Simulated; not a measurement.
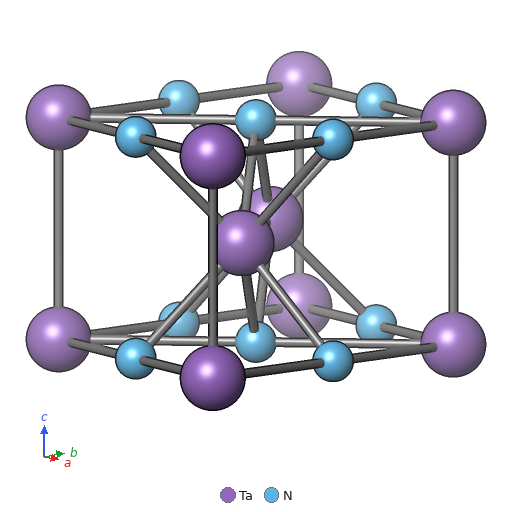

System: TaN, space group P6/mmm (No. 191). The picture shows the conventional cell.

The given structure:
```
CELL_PARAMETERS angstrom
5.18500 0.00000 0.00000
-2.59250 4.49030 0.00000
0.00000 0.00000 2.90800
ATOMIC_POSITIONS crystal
Ta 0.00000 0.00000 0.00000
Ta 0.33333 0.66667 0.50000
Ta 0.66667 0.33333 0.50000
N 0.50000 0.00000 0.00000
N 0.50000 0.50000 0.00000
N 0.00000 0.50000 0.00000
```

Input of one of the runs behind the figure:
```
crystal:
  lattice:
    - [5.2193379999, 0.0, 0.0]
    - [-2.609669, 4.5200792989, 0.0]
    - [0.0, 0.0, 2.9272588394]
  atoms:
    - { symbol: Ta, position: [0.0, 0.0, 0.0] }
    - { symbol: Ta, position: [0.3333333333, 0.6666666667, 0.5] }
    - { symbol: Ta, position: [0.6666666667, 0.3333333333, 0.5] }
    - { symbol: "N", position: [0.5, 0.0, 0.0] }
    - { symbol: "N", position: [0.5, 0.5, 0.0] }
    - { symbol: "N", position: [0.0, 0.5, 0.0] }
kpoints:
  mp_grid: { grid: [5, 5, 8] }
scf:
  occupations: { method: fermi_dirac, width: 0.03 }
hamiltonian:
  xc: pbe
  pseudopotentials: { kind: all_electron, datasets: crystal }
output:
  forces: true
  stress: true
  eigenvalues: true
  efg: { contact_densities: true }
```

Run as:
```bash
dft run input.yaml --threads 2 --pin off --max-ram 6144MiB --backend cpu --events-out ev --progress --plain --runs-dir out
```

Computed with an electronic-structure code: periodic Kohn-Sham DFT of a crystal at fixed atoms, scaled to the stated factor times the given cell; pressure positive in compression. Level: PBE.

method all-electron PAW; relativity scalar; k mesh 5×5×8; occupations Fermi–Dirac; smearing width 0.03 eV; nucleus Gaussian.

V(given) is 11.28 Å³/atom.

What does the calculation give for the pressure and largest field gradient Vzz against V/V(given)? The V/V(given) takes the values 0.96, 0.99, 1.02, 1.06.

The pressure falls from 25.5 GPa at V/V(given) 0.96 to −7.2 GPa at 1.06, and changes sign near 1.03. The largest field gradient Vzz rises from −46.815 1e21 V/m² at V/V(given) 0.96 to −45.653 1e21 V/m² at 1.06.

```csv
V/V(given),pressure (GPa),largest field gradient Vzz (1e21 V/m²)
0.96,25.5,-46.815
0.99,13.9,-46.570
1.02,3.9,-46.237
1.06,-7.2,-45.653
```

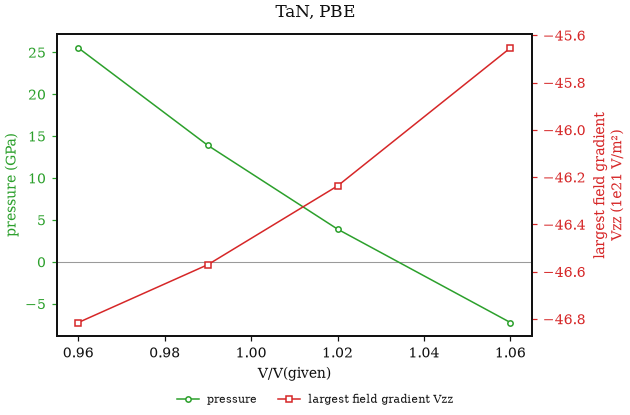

Caveats: field gradient without spin-orbit coupling on heavy atoms; no gap: field gradients move with the k mesh; no spin-orbit coupling on heavy atoms; the atomic fractions, and in a volume scan the shape, are frozen while scaling, which makes layered, chain and framework solids too stiff.

Timing: 4 timed runs behind this (inputs of 6 atoms) took 21 to 25 s of wall time each, on 2 threads of Arm Neoverse V2. The hosts were shared with other jobs. The program was a development build.
